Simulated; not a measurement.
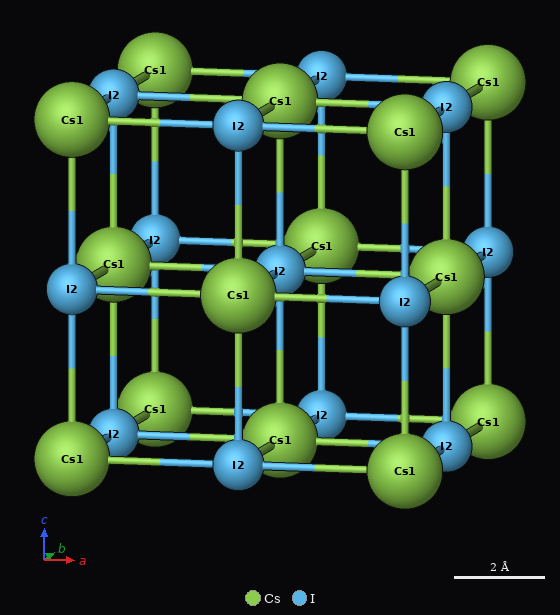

This is crystalline CsI (set up in Fm-3m). The picture is a ball-and-stick view of the conventional cell (4 times the calculation's cell), seen slightly off an axis. Lengths and directions refer to the drawn axes.

Level of theory: DFT PBEsol, scalar-relativistic, plane waves, PAW. (plane-wave cutoff 420 eV; occupations gaussian; smearing width 0.02 eV; no spin polarisation) The k-mesh is chosen for each cell (6×6×6, 8×8×8).

Change: Every caesium atom is replaced by lithium and every iodine atom is replaced by chlorine, which gives LiCl. Cell and atoms are relaxed again (to zero pressure within 0.1 GPa, forces under 0.01 eV/Å).

Predict the response.

The volume per atom goes from 55.69 to 16.25 Å³. The gap on the k-mesh: 3.91 eV before, 6.34 eV after. Cell: a = b = c 7.638 → 5.066 Å (−33.7 %). Volume −70.8 %. The space group stays Fm-3m (No. 225).

The changed structure in the same view:

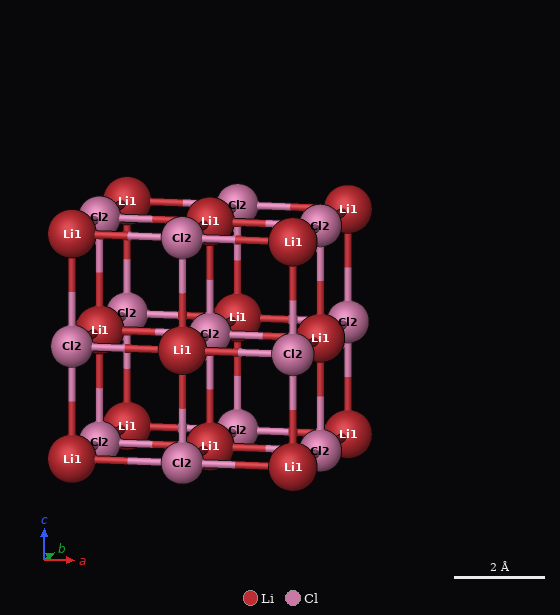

Of two of the runs behind this (PBEsol cell relaxation; inputs of 2 atoms), the shorter took 1.5 s of wall time and the longer 11 s, on 1 to 2 threads of Intel Xeon Platinum 8259CL (Skylake/Cascade Lake), where recorded. Some hosts were shared, so the times are rough. The program was a development build.
